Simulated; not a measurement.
# SrMn2P2 (P-3m1): single point with PBE

Aim: the single point of SrMn2P2 with PBE.

All numbers are computed with an electronic-structure code; they aren't measurements. Logs are shortened: lines on timing, memory, paths and dates and some standing lists are left out, and cuts for length are marked.

**Measured values to compare with.**

From “First-order transitions at the Neel temperatures of trigonal SrMn2P2 and CaMn2P2 single crystals containing corrugated-honeycomb Mn sublattices”, 2021, arxiv:2105.02394, for a bulk crystal of SrMn2P2: band gap 0.124 ± 0.003 eV (from transport).

The results are compared with them further down.

## 1. The structure

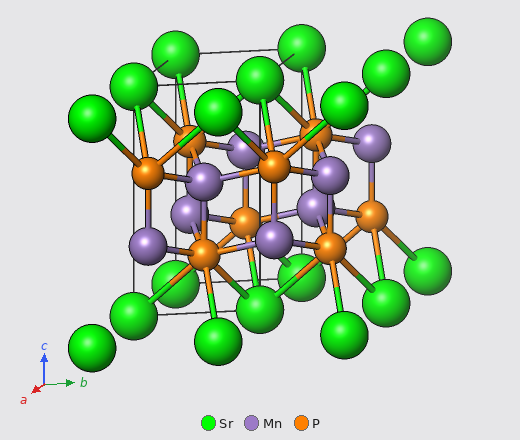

The structure, seen slightly off an axis (strontium green, manganese light purple, phosphorus orange).

The cell is a database's computed one.

## 2. Single point, PBE, collinear spin, ferromagnetic start

input.yaml reads:

```yaml
crystal:
  lattice:
    - [3.8517263772, 0.0, 0.0]
    - [-1.9258631886, 3.3356928911, 0.0]
    - [0.0, 0.0, 7.125747]
  atoms:
    - { symbol: Sr, position: [0.0, 0.0, 0.0] }
    - { symbol: Mn, position: [0.3333333333, 0.6666666667, 0.612226], spin: 5.5 }
    - { symbol: Mn, position: [0.6666666667, 0.3333333333, 0.387774], spin: 5.5 }
    - { symbol: P, position: [0.3333333333, 0.6666666667, 0.294059] }
    - { symbol: P, position: [0.6666666667, 0.3333333333, 0.705941] }
hamiltonian:
  xc: pbe
  pseudopotentials: { kind: paw }
magnetization:
  spin_polarized: true
kpoints:
  mp_grid: { grid: [8, 8, 4] }
scf:
  occupations: { method: fermi_dirac, width: 0.05 }
output:
  forces: true
  stress: true
  eigenvalues: true
```

Potentials or basis: built-in PAW.

On the command line:

```bash
dft run input.yaml --threads 2 --pin off --max-ram 5120MiB --backend cpu --events-out ev --progress --plain --runs-dir out
```

The log of the run:

```text
Warning: where an SCF of this run starts from atoms to list the orders of its open shells, Mn (sites 1, 2, from 0) starts with 5.00 μB on its 3d shell, in the place of the 5.50 μB that the deck gives it: its open shells can hold no more by Hund's first rule. To start from spheres of the given moment, type scf.initial_density.shell_occupations: []
Warning: RAYON_NUM_THREADS=2 ignored (pool sized by the plan → 2); use --threads N
Engine: dft, aarch64-unknown-linux-gnu
Pseudopotentials: kind: paw
Pseudopotential: Sr, paw, valence charge 10, recommended cutoff 420 eV (normal), Sr.paw
Pseudopotential: Mn, paw, valence charge 15, recommended cutoff 420 eV (normal), Mn.paw
Pseudopotential: P, paw, valence charge 5, recommended cutoff 420 eV (normal), P.paw
Functional definition: PBE
  parameter kappa = 0.804
  parameter beta = 0.06672455060314922
  exchange = pbe_x(kappa = kappa, mu = beta*pi^2/3)
  correlation = pbe_c(beta = beta)
Crystal: 5 atoms, lattice volume = 91.553 Å³
Basis set: ecut = 420 eV, 1811 PW (Γ), exchange–correlation on 54×54×96 points (8 copies of the dense FFT grid, shifted against one another)
Bands: 37, of which v1, the nominal top of the filled ones, is band 25 counted from 1 (24 counted from 0)
Symmetry: 12 space group operations
Space group: P-3m1 (ITA 164), of the structure as read, at distance tolerance 4.5e-5 Å
Magnetic group: BNS 164.85 (UNI 1315), of the structure as read, at distance tolerance 4.5e-5 Å
k-points: 35 of 256
Non-local potential: Sr, projectors of the file, l = 0: 3, l = 1: 2, l = 2: 2
Non-local potential: Mn, projectors of the file, l = 0: 3, l = 1: 2, l = 2: 3, l = 3: 1
Non-local potential: P, projectors of the file, l = 0: 2, l = 1: 2, l = 2: 2
PAW form: soft (Blöchl's): semilocal exchange-correlation on the pseudo side does not see the compensation charge
PAW one-centre angular grid: Sr, 110 points (default); XC on 64 Gauss nodes
PAW one-centre angular grid: Mn, 590 points (default); XC on 64 Gauss nodes
PAW one-centre angular grid: P, 110 points (default); XC on 64 Gauss nodes
Initial density: superposition of atomic densities (chi_scale 0.1, normalization cell, long waves kept (reshape's long-wave potential 0.15 eV rms))
Starting moments: Σ|m| = 11 μB on 2 of 5 sites
Initial wavefunctions: pseudopotential atomic-orbital guess
Functional: x = pbe(κ = 0.804, μ = 0.2195149727645171), c = pbe(β = 0.06672455060314922)
SCF iter   1: F=—  HF=-12859.510057 eV  |F-HF|=—  |Δ(HF+E_count)|=         —  Δρ=1.60e-1 (↑1.60e-1 ↓1.00e-1)  dr2=1.06e1  dr2_m=1.39e1  M=4.425 μB ∫|m|=5.174 μB  β_m=0.30  ethr=3.10e-3  ⟨swp⟩=10.5  Hψ=14489  notcnv=0  defer=1
Mixer restart at iter 1: flushing history
preconditioner: auto → Kerker (q_TF=auto, 2.467 Å⁻¹)  [metal: Δε(μ)=0.011 eV  Ē_g=9.979 eV  σ=0.050 eV  W_gap=0.05  n_scr=22 (ndim 8)  ℏωp=22.0 eV  f_vac=0.000  D(μ)=4.07/eV (n_scr^D=36)]
spin=Collinear: Kerker preconditioning applied to the charge; magnetization (m = ρ↑ − ρ↓) channel mixes plain (no charge-response kernel on spin).
SCF iter   2: F=—  HF=-12856.043546 eV  |F-HF|=—  |Δ(HF+E_count)|=    3.47e0  Δρ=7.43e-2 (↑7.43e-2 ↓7.36e-2)  dr2=2.86e0  dr2_m=4.42e0  M=5.055 μB ∫|m|=5.722 μB  β_m=0.46  ethr=3.10e-3  ⟨swp⟩=3.3  Hψ=5107  notcnv=0  defer=225
SCF iter   3: F=—  HF=-12856.322350 eV  |F-HF|=—  |Δ(HF+E_count)|=   2.79e-1  Δρ=4.62e-2 (↑4.62e-2 ↓4.17e-2)  dr2=4.98e-1  dr2_m=1.57e0  M=4.494 μB ∫|m|=5.156 μB  β_m=0.59  ethr=3.10e-3  ⟨swp⟩=2.6  Hψ=4143  notcnv=0  defer=235
SCF iter   4: F=—  HF=-12856.527370 eV  |F-HF|=—  |Δ(HF+E_count)|=   2.05e-1  Δρ=7.22e-3 (↑5.78e-3 ↓7.22e-3)  dr2=3.66e-1  dr2_m=3.73e-3  M=4.257 μB ∫|m|=4.864 μB  β_m=0.80  ethr=9.95e-4  ⟨swp⟩=3.2  Hψ=4458  notcnv=0  defer=250
SCF iter   5: F=—  HF=-12856.457232 eV  |F-HF|=—  |Δ(HF+E_count)|=   7.01e-2  Δρ=7.69e-3 (↑7.69e-3 ↓4.50e-3)  dr2=1.02e-1  dr2_m=2.45e-3  M=4.097 μB ∫|m|=4.645 μB  β_m=0.90  ethr=7.32e-4  ⟨swp⟩=3.1  Hψ=4303  notcnv=0  defer=241
SCF iter   6: F=—  HF=-12856.472427 eV  |F-HF|=—  |Δ(HF+E_count)|=         —  Δρ=3.81e-3 (↑3.81e-3 ↓8.48e-4)  dr2=1.14e-2  dr2_m=3.01e-3  M=4.173 μB ∫|m|=4.731 μB  β_m=0.90  ethr=2.05e-4  ⟨swp⟩=2.2  Hψ=3942  notcnv=0  defer=250
Mixer restart at iter 6: flushing history
SCF iter   7: F=—  HF=-12856.476994 eV  |F-HF|=—  |Δ(HF+E_count)|=   4.57e-3  Δρ=3.86e-3 (↑3.86e-3 ↓8.54e-4)  dr2=1.43e-2  dr2_m=2.25e-3  M=4.228 μB ∫|m|=4.786 μB  β_m=0.67  ethr=2.28e-5  ⟨swp⟩=2.3  Hψ=4954  notcnv=0  defer=250
SCF iter   8: F=—  HF=-12856.473095 eV  |F-HF|=—  |Δ(HF+E_count)|=   3.90e-3  Δρ=3.97e-4 (↑3.97e-4 ↓2.70e-4)  dr2=4.23e-4  dr2_m=1.50e-5  M=4.197 μB ∫|m|=4.754 μB  β_m=0.84  ethr=2.28e-5  ⟨swp⟩=2.4  Hψ=4303  notcnv=0  defer=250
SCF iter   9: F=—  HF=-12856.473163 eV  |F-HF|=—  |Δ(HF+E_count)|=   6.83e-5  Δρ=3.33e-4 (↑3.33e-4 ↓1.39e-4)  dr2=1.88e-4  dr2_m=1.10e-5  M=4.196 μB ∫|m|=4.753 μB  β_m=0.92  ethr=8.46e-7  ⟨swp⟩=1.9  Hψ=3087  notcnv=0  defer=250
SCF iter  10: F=—  HF=-12856.473160 eV  |F-HF|=—  |Δ(HF+E_count)|=   3.35e-6  Δρ=5.09e-5 (↑5.09e-5 ↓3.35e-5)  dr2=1.01e-5  dr2_m=1.24e-7  M=4.193 μB ∫|m|=4.749 μB  β_m=0.96  ethr=3.76e-7  ⟨swp⟩=2.1  Hψ=3334  notcnv=0  defer=250
SCF iter  11: F=—  HF=-12856.473129 eV  |F-HF|=—  |Δ(HF+E_count)|=   3.08e-5  Δρ=1.58e-5 (↑1.58e-5 ↓1.42e-5)  dr2=1.04e-6  dr2_m=4.01e-9  M=4.192 μB ∫|m|=4.749 μB  β_m=0.98  ethr=2.02e-8  ⟨swp⟩=2.0  Hψ=3361  notcnv=0  defer=250
SCF iter  12: F=—  HF=-12856.473129 eV  |F-HF|=—  |Δ(HF+E_count)|=   1.99e-7  Δρ=9.71e-6 (↑9.71e-6 ↓7.56e-6)  dr2=3.86e-7  dr2_m=1.34e-9  M=4.193 μB ∫|m|=4.749 μB  β_m=0.99  ethr=2.08e-9  ⟨swp⟩=1.8  Hψ=2907  notcnv=0  defer=250
SCF iter  13: F=—  HF=-12856.473129 eV  |F-HF|=—  |Δ(HF+E_count)|=   2.21e-8  Δρ=2.87e-6 (↑2.87e-6 ↓1.46e-6)  dr2=2.32e-8  dr2_m=6.36e-10  M=4.193 μB ∫|m|=4.749 μB  β_m=0.99  ethr=7.72e-10  ⟨swp⟩=2.2  Hψ=3044  notcnv=0  defer=250
SCF iter  14: F=-12856.473129 eV  HF=-12856.473129 eV  |F-HF|=2.90e-9  |Δ(HF+E_count)|=   2.58e-9  Δρ=8.91e-7 (↑7.86e-7 ↓8.91e-7)  dr2=3.31e-9  dr2_m=1.04e-11  M=4.193 μB ∫|m|=4.749 μB  ethr=4.63e-11  ⟨swp⟩=11.4  Hψ=12702  notcnv=0
SCF 1 converged in 14 iterations: F = -12856.473129 eV  dr2 = 3.31e-9
SCF converged after 14 iterations
Magnetization: 4.1928 μB (27.0964 up, 22.9036 down)
Absolute magnetization: 4.7499 μB (∫|ρ↑−ρ↓|, with the PAW one-centre terms)
Spin contamination: 0.1512 ħ² per cell (⟨S²⟩ above its minimum at these occupations)
Per-site moments (μB) at R_I (Å): [(0.0037896564181022704, 1.2603832548045872), (1.9976726875436435, 0.9352107376214625), (1.997672687543644, 0.9352107376214625), (-0.08590191659168918, 0.9352107376214625), (-0.08590191659168983, 0.9352107376214625)]
Free energy (F): -12856.473129 eV
Harris-Foulkes:  -12856.473129 eV  (|F-HF|=2.90e-9)
Internal energy: -12856.444575 eV  (E = F + TS)
E sigma→0 (E₀):  -12856.458852 eV
Entropy (-TS):   -0.028554 eV (-5.711 meV/atom)
Fermi energy:    10.949251 eV
--- Per-component energies (eV) ---
  E_band       = -611.374219
  E_kinetic    = 1004.310218
  E_local      = -6413.837656  (includes V_loc(G=0)·N_el)
  E_nonlocal   = 752.647088
  E_hartree    = 2639.749237
  E_xc         = -527.095947
  E_vxc        = -579.225092  (∫ρ·V_xc dr)
  E_paw        = -6434.323834  (= ΣΔE_a)
  E_vpaw       = -654.761917  (= ΣTr[D̂ρ^β])
  E_aug_tail   = -0.000014  (compensation charges beyond the density's cutoff)
  E_ewald      = -3877.893667
  E_smearing   = -0.028554  (= −TS)
  E_closure    = -0.000000  (closes the sum)
  Σ components = -12856.473129   (vs F -12856.473129, Δ=0.00e0)
--- Forces (eV/Å), atoms counted from 1 ---
  atom   1  Sr    -0.00000000    -0.00000000     0.00000000
  atom   2  Mn     0.00000000    -0.00000000    -0.06594407
  atom   3  Mn     0.00000000     0.00000000     0.06594407
  atom   4  P      0.00000000     0.00000000    -0.00106778
  atom   5  P      0.00000000     0.00000000     0.00106778
  max |Σ_I F_I| component: 1.16e-18 eV/Å
--- Stress (GPa, compression-positive) ---
       -0.346398       0.000000       0.000000
        0.000000      -0.346398       0.000000
        0.000000       0.000000      -0.343249
  P = ⅓ Tr σ = -0.3453 GPa (-3.453 kbar)
--- Band table (eV; the first three rows and the last of 70) ---
  k-point 0 ↑: bands = ["-69.1762", "-69.1539", "-38.0236", "-38.0236", "-37.9639", "-37.9639", "-37.8248", "-37.7648", "-23.9779", "-6.1923", "-5.8934", "-5.8934", "-0.8906", "0.5348", "6.0164", "7.0024", "7.0024", "7.0942", "7.2881", "7.2881", "9.0654", "9.0654", "9.5937", "10.1397", "10.1397", "12.3334", "12.3334", "12.3905", "13.1830", "13.5711", "13.5711", "14.5923", "15.0631", "15.0631", "15.4048", "15.4048", "15.4393"]
  k-point 1 ↑: bands = ["-69.1762", "-69.1539", "-38.0236", "-38.0236", "-37.9639", "-37.9639", "-37.8248", "-37.7648", "-23.9779", "-6.1973", "-5.8934", "-5.8934", "-0.7513", "0.3467", "6.0922", "6.9718", "6.9718", "7.1749", "7.3204", "7.3204", "9.0983", "9.0983", "9.5951", "10.1059", "10.1059", "11.6055", "12.4114", "12.4114", "13.2379", "13.2379", "14.0776", "14.8705", "15.1128", "15.1128", "15.2885", "15.8828", "15.8828"]
  k-point 2 ↑: bands = ["-69.1762", "-69.1539", "-38.0236", "-38.0236", "-37.9639", "-37.9639", "-37.8248", "-37.7648", "-23.9779", "-6.2023", "-5.8934", "-5.8934", "-0.5437", "0.0923", "6.1610", "6.9460", "6.9460", "7.2692", "7.3481", "7.3481", "9.1326", "9.1326", "9.6018", "10.0714", "10.0714", "11.1551", "12.5637", "12.5637", "12.8989", "12.8989", "14.5444", "15.0108", "15.0889", "15.0889", "15.5559", "16.6951", "16.6951"]
  k-point 34 ↓: bands = ["-66.8651", "-66.8617", "-35.7749", "-35.7684", "-35.6815", "-35.6267", "-35.6159", "-35.5926", "-23.9302", "-6.3052", "-6.1632", "-6.0247", "0.5673", "0.7931", "6.4192", "6.5331", "7.3834", "7.4113", "8.0995", "8.1838", "9.8676", "10.3207", "10.6700", "10.7651", "11.4205", "11.8946", "11.9838", "12.5403", "12.7750", "13.5100", "14.3830", "15.0064", "16.8864", "17.1631", "17.7108", "18.1359", "18.3374"]
```

Wall time 9.8 s (2 threads of Arm Neoverse V2, shared host); peak memory 0.5 GiB.

Results:

- Free energy: -12856.4731 eV
- Pressure: -0.3 GPa
- Largest force: 0.066 eV/Å
- Band gap on the k mesh: none (metal or under the smearing width)
- Net moment: 4.19 μB per cell
- Absolute moment: 4.75 μB per cell
- Site moments: Sr +0.00; Mn +2.00; P -0.09 μB

Forces in eV/Å, atoms in the order of the input:
```
Sr   0.000  0.000  0.000
Mn   0.000  0.000 -0.066
Mn   0.000  0.000  0.066
P    0.000  0.000 -0.001
P    0.000  0.000  0.001
```

Levels at points of the mesh, in eV from the Fermi level:
Spin up:
```csv
k point,band 25,band 26,band 27,band 28,band 29,band 30
"(0.00, 0.00, 0.00)",-0.81,1.38,1.38,1.44,2.23,2.62
"(0.00, 0.00, -0.50)",-0.88,0.21,1.61,1.61,1.95,1.95
"(0.00, -0.50, 0.00)",-0.97,-0.87,-0.79,-0.70,0.05,1.45
"(0.00, -0.50, -0.50)",-0.97,-0.95,-0.90,-0.51,0.87,1.87
```
Spin down:
| k point | band 21 | band 22 | band 23 | band 24 | band 25 | band 26 |
| --- | --- | --- | --- | --- | --- | --- |
| (0.00, 0.00, 0.00) | -0.56 | -0.56 | 0.55 | 0.92 | 0.92 | 1.73 |
| (0.00, 0.00, -0.50) | -0.42 | -0.42 | 0.76 | 0.76 | 0.76 | 0.95 |
| (0.00, -0.50, 0.00) | -1.08 | -0.78 | -0.26 | 0.35 | 0.41 | 0.81 |
| (0.00, -0.50, -0.50) | -0.88 | -0.65 | -0.38 | -0.05 | 0.71 | 0.80 |

Caveat: only a ferromagnetic start was run, and an antiferromagnetic order may lie lower in energy.

## 3. Against experiment

Step 2. Against the measured gap of SrMn2P2, 0.124 eV (from transport; “First-order transitions at the Neel temperatures of trigonal SrMn2P2 and CaMn2P2 single crystals containing corrugated-honeycomb Mn sublattices”, 2021, arxiv:2105.02394), the calculated 0.00 eV is off by -0.12 eV. Spin-orbit coupling on Sr is left out. The value is that of PBE on a finite k mesh, which can miss the band edges, without temperature or zero-point motion. Semilocal functionals fall short of measured gaps as a rule. The run's magnetic order (collinear spin, ferromagnetic start) needn't be the measured crystal's. The cell is a database's relaxed one, not the measured one, which moves gaps too.
